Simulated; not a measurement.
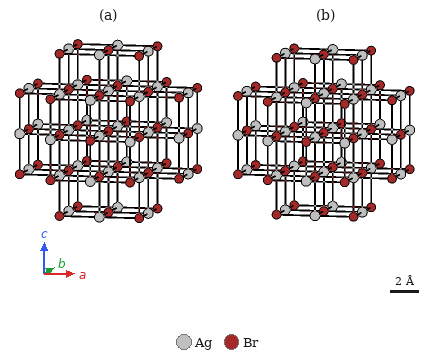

The structure of crystalline AgBr (a generated structure, set up in Fm-3m) before (left) and after (right) a relaxation, at one scale.

The picture is a ball-and-stick view of the conventional cell (4 times the calculation's cell), seen slightly off an axis. Lengths and directions refer to the drawn axes.

Case: F → Br on all its sites, cell and atoms relaxed.

Level of theory: DFT PBE+D3(BJ), scalar-relativistic, plane waves, PAW.

Input
```yaml
crystal:
  lattice:
    - [0.0, 2.9645132175, 2.9645132175]
    - [2.9645132175, 0.0, 2.9645132175]
    - [2.9645132175, 2.9645132175, 0.0]
  atoms:
    - { symbol: Ag, position: [0.0, 0.0, 0.0] }
    - { symbol: Br, position: [0.5, 0.5, 0.5] }
basis:
  ecutwfc: 420
kpoints:
  mp_grid: { grid: [8, 8, 8] }
hamiltonian:
  xc: pbe
  dispersion: d3bj
scf:
  occupations: { method: gaussian, width: 0.02 }
output:
  forces: true
  stress: true
  eigenvalues: true
relax:
  adjacent_minimum: "off"
  f_tol: 0.01
  max_steps: 60
  cell: { stress_tol: 0.1 }
```

What changed between the two?

Answer. After 1 accepted move (2 points after the start) the energy has fallen by 32.3 meV per atom. All forces vanish by symmetry, so only the cell relaxes. The pressure goes from −3.67 to 0.02 GPa. The SCF was repeated once at an unchanged geometry on a basis and grid sized afresh for the cell, which shifted the energy by 0.6 meV per atom at most. No atom moves by more than 0.005 Å relative to the cell. The volume changes by −9.7 %, with a = b = c 5.929 → 5.730 Å (−3.4 %). Some distances before and after: Ag1–Br2 2.965 → 2.865 Å. The space group stays Fm-3m (No. 225).

Run time: the PBE+D3(BJ) cell relaxation behind this (2 atoms in its input) needed 2.7 s of wall time on one thread (processor not recorded). The program was a development build.
